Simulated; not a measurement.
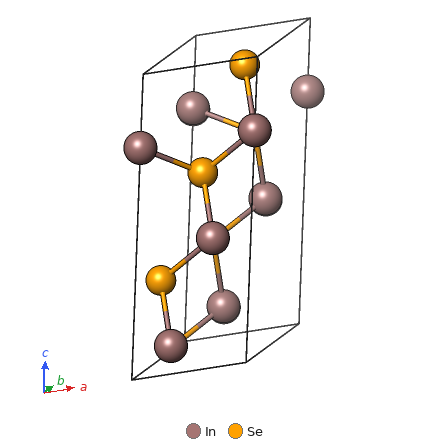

System: InSe, space group R3m (No. 160). The picture shows the cell.

Structure:
```yaml
crystal:
  lattice:
    - [2.00000, -3.46410, 0.00000]
    - [2.00000, -1.15470, -8.31667]
    - [10.00000, 3.46410, 0.00000]
  atoms:
    - { symbol: In, position: [0.00000, 0.00000, 0.75905] }
    - { symbol: In, position: [0.33333, 0.00000, 0.09238] }
    - { symbol: In, position: [0.66667, 0.00000, 0.42572] }
    - { symbol: In, position: [0.14960, 0.66340, 0.79645] }
    - { symbol: In, position: [0.48293, 0.66340, 0.12978] }
    - { symbol: In, position: [0.81627, 0.66340, 0.46312] }
    - { symbol: Se, position: [0.82067, 0.15350, 0.96422] }
    - { symbol: Se, position: [0.15400, 0.15350, 0.29755] }
    - { symbol: Se, position: [0.48733, 0.15350, 0.63088] }
    - { symbol: Se, position: [0.10667, 0.51000, 0.03572] }
    - { symbol: Se, position: [0.44000, 0.51000, 0.36905] }
    - { symbol: Se, position: [0.77333, 0.51000, 0.70238] }
```

Calculation: rigid slide of a crystal across a plane by tilting cell vector c, one fault a cell, unrelaxed, by plane-wave density functional theory with PAW datasets, free energies less that of the undisturbed cell; scalar-relativistic. Level: PBEsol, no spin polarisation.

```
          setting                                       value
      wave cutoff                                      420 eV
           k mesh                                       9×4×4
      occupations                                    Gaussian
   smearing width                                     0.03 eV
          k shift                      (0, 0, 0) (mesh steps)
            start                                    as given
height of the cut               0 (fraction of cell vector c)
      slip vector  (1, 0) (multiples of cell vectors a and b)
```

The points at slip 0.6, 0.7, 0.8 and 0.9 follow from computed ones by symmetry.

Predict the fault energy and shear traction against slip. The slip takes the values 0.0, 0.1, 0.2, 0.3, 0.4, 0.5, 0.6, 0.7, 0.8, 0.9.

The highest fault energy among the points, a lower bound to the barrier to rigid slip along this vector, is 5230 mJ/m² at slip 0.5; no local minimum, hence no metastable fault, shows among the points. The shear traction goes from 0.00 GPa at slip 0.0 to −12.23 GPa at 0.9, not monotonically, with a high of 45.16 GPa at 0.3 and a low of −45.16 GPa at 0.7. The spacing at cut is 0.736 Å.

```json
{"slip (fraction of the slip vector)": "0.0", "fault energy (mJ/m²)": "0.0", "shear traction (GPa)": "0.00"}
{"slip (fraction of the slip vector)": "0.1", "fault energy (mJ/m²)": "235.1", "shear traction (GPa)": "12.23"}
{"slip (fraction of the slip vector)": "0.2", "fault energy (mJ/m²)": "1039.7", "shear traction (GPa)": "28.82"}
{"slip (fraction of the slip vector)": "0.3", "fault energy (mJ/m²)": "2547.9", "shear traction (GPa)": "45.16"}
{"slip (fraction of the slip vector)": "0.4", "fault energy (mJ/m²)": "4355.4", "shear traction (GPa)": "39.44"}
{"slip (fraction of the slip vector)": "0.5", "fault energy (mJ/m²)": "5226.4", "shear traction (GPa)": "0.00"}
{"slip (fraction of the slip vector)": "0.6", "fault energy (mJ/m²)": "4355.4", "shear traction (GPa)": "-39.44"}
{"slip (fraction of the slip vector)": "0.7", "fault energy (mJ/m²)": "2547.9", "shear traction (GPa)": "-45.16"}
{"slip (fraction of the slip vector)": "0.8", "fault energy (mJ/m²)": "1039.7", "shear traction (GPa)": "-28.82"}
{"slip (fraction of the slip vector)": "0.9", "fault energy (mJ/m²)": "235.1", "shear traction (GPa)": "-12.23"}
```

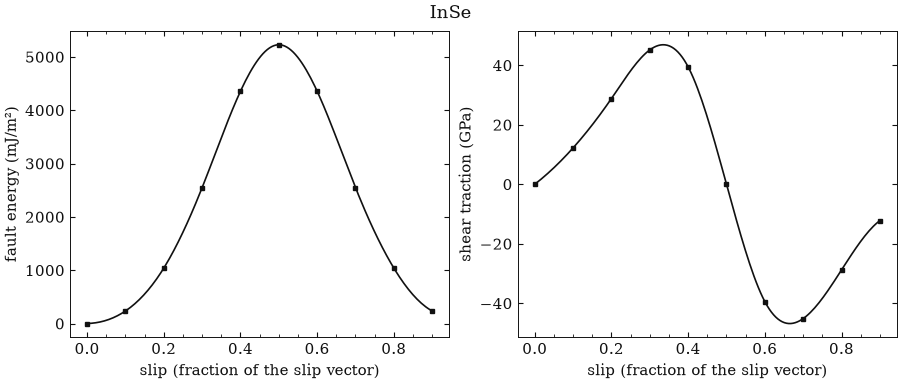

Caveats: atoms far too close at some points of the scan; odd k mesh can miss points on the zone edge; reference crystal is not relaxed.

Run times: 6 of the runs behind this (PBEsol single point; inputs of 12 atoms) took 72 s to 1.8 min of wall time each (median 85 s), on 2 threads of Intel Xeon 6975P-C (Granite Rapids). Launch command: `dft run input.yaml --threads 2 --pin off --max-ram 5120MiB --backend cpu --events-out ev --progress --plain --runs-dir out`. The hosts were shared, so the times are rough. The program was a development build.
